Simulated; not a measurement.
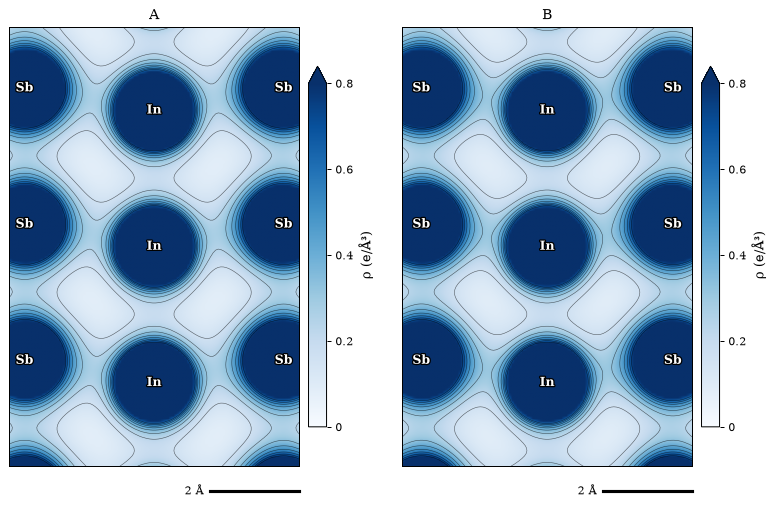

InSb. The valence pseudo-density of two cells that differ in size and shape, on the (100) plane of each (indices in the axes of the calculation cell), at one length scale and on one colour scale; one has 23.0 and the other 24.4 Å³ an atom.

Theory: DFT, PBE, PAW with the program's default frozen-core files, scalar-relativistic.

Core electrons are frozen (PAW), and the valence fields are smoothed inside the atomic spheres.

The larger cell:

```
In Sb
1.0
     5.46414    0.00000    0.00000
     0.00000    5.82624    0.00000
     0.00000    0.00000    3.06300
In Sb
2 2
Cartesian
  0.0000 0.0000 0.0000
  2.7321 2.9131 0.0000
  2.7321 0.0000 2.5576
  0.0000 2.9131 0.5054
```

The smaller cell: a = 5.303 Å, b = 5.655 Å, c = 3.063 Å, α = 90.00°, β = 90.00°, γ = 90.00°.

Q: Which is the denser cell? Describe the effect of the change.

A: Panel B is the smaller cell, by 6 % in volume. From the larger cell to the smaller, one In–Sb contact goes from 2.96 to 2.87 Å, and the density at its midpoint from 0.27 to 0.31 e/Å³; Sb–Sb goes from 3.06 to 3.06 Å; the pressure goes from 13 to 21 GPa.

Of two timed runs behind this (inputs of 4 atoms), the shorter took 27 s of wall time and the longer 30 s, on one thread of Arm Neoverse V1. Launch command: `dft run input.yaml --threads 1 --pin off --max-ram 4096MiB --backend cpu --events-out ev --progress --plain --runs-dir out`. The hosts were shared, and the program was a development build.
